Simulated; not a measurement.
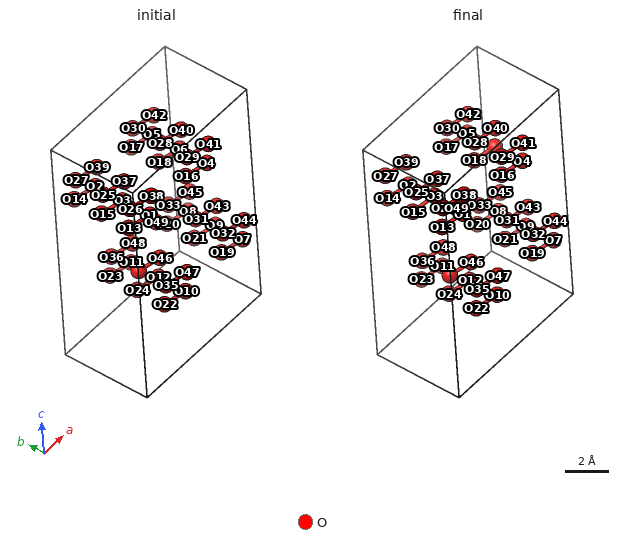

The structure of a defect cell of composition O before (left) and after (right) a relaxation, at one scale.

Style: ball-and-stick. Shown: the cell of the calculation (origin shifted), slightly off an axis.

Case: O interstitial, charge +0, atoms relaxed at the host's cell.

Level of theory: DFT PBE+D3(BJ), scalar-relativistic, plane waves, PAW. Settings: plane-wave cutoff 420 eV; k-point mesh 2 × 2 × 2; occupations gaussian; smearing width 0.01 eV; no spin polarisation; atoms relaxed in a fixed cell; force threshold 0.025 eV/Å; at most 45 steps.

Summarise the run.

An O atom moves most: 0.99 Å roughly along [−2 0 3]. The lattice vectors keep their values. Among the contacts that change: O–O 2.119 → 1.292 Å, O–O 1.215 → 1.309 Å, O–O 1.215 → 1.209 Å. New near contacts form: O–O (2.12 → 1.29 Å). Over 15 geometry steps the energy falls by 2.212 eV per cell of the calculation. The largest force component goes from 1.3 to 0.017 eV/Å. The run took 9 min on 4 threads of Arm Neoverse V1, with other jobs on the host, peak memory 2.7 GiB.
